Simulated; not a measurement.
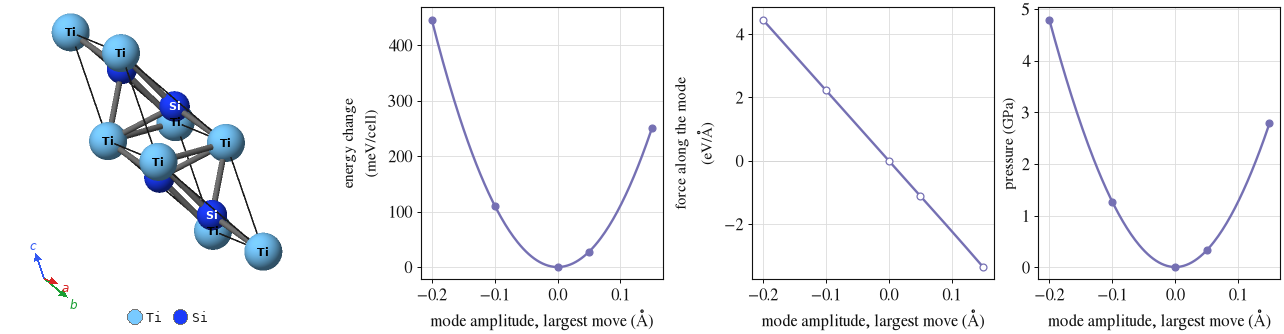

The picture above shows the energy change, force along the mode and pressure against mode amplitude for TiSi₂, space group Immm (No. 71). The cell is drawn beside the plot.

The given structure:
```yaml
crystal:
  lattice:
    - [-1.46704, 1.69434, 4.16747]
    - [1.46704, -1.69434, 4.16747]
    - [1.46704, 1.69434, -4.16747]
  atoms:
    - { symbol: Ti, position: [0.00000, 0.00000, 0.00000] }
    - { symbol: Si, position: [0.33038, 0.33038, 0.00000] }
    - { symbol: Si, position: [0.66962, 0.66962, 0.00000] }
```

Displacement pattern for amplitude 1 (x, y, z for each atom, in the order of the cell):
| atom | x | y | z |
| --- | --- | --- | --- |
| Ti1 | 1.00 | 0.00 | 0.00 |
| Si2 | −0.85 | 0.00 | 0.00 |
| Si3 | −0.85 | 0.00 | 0.00 |

Method: a normal mode of the cell frozen into a crystal at growing amplitude, by plane-wave density functional theory with PAW datasets, free energies less that of the undisturbed cell, pressure positive in compression; scalar-relativistic. Level: PBEsol, no spin polarisation.

wave cutoff 420 eV; k mesh 22×22×22; occupations Gaussian; smearing width 0.15 eV; k shift (0, 0, 0) (mesh steps); start relaxed.

> Is the starting structure at a minimum along this coordinate?

Yes: the energy rises on both sides of the starting structure, which is therefore a minimum along this path.

> What does the force along the mode do across the range?

It falls from 4.45 eV/Å at mode amplitude −0.20 Å to −3.35 eV/Å at 0.15 Å, and changes sign near 0.00 Å.

Timing: 5 of the runs behind this (PBEsol single point; inputs of 3 atoms) needed 38 to 63 s of wall time each (median 53 s), on 1 to 2 threads of Arm Neoverse V1 or Arm Neoverse V2. Launch command of the longest: `dft run input.yaml --threads 2 --pin off --max-ram 5120MiB --backend cpu --events-out ev --progress --plain --runs-dir out`. The hosts were shared, so the times are rough. The program was a development build.
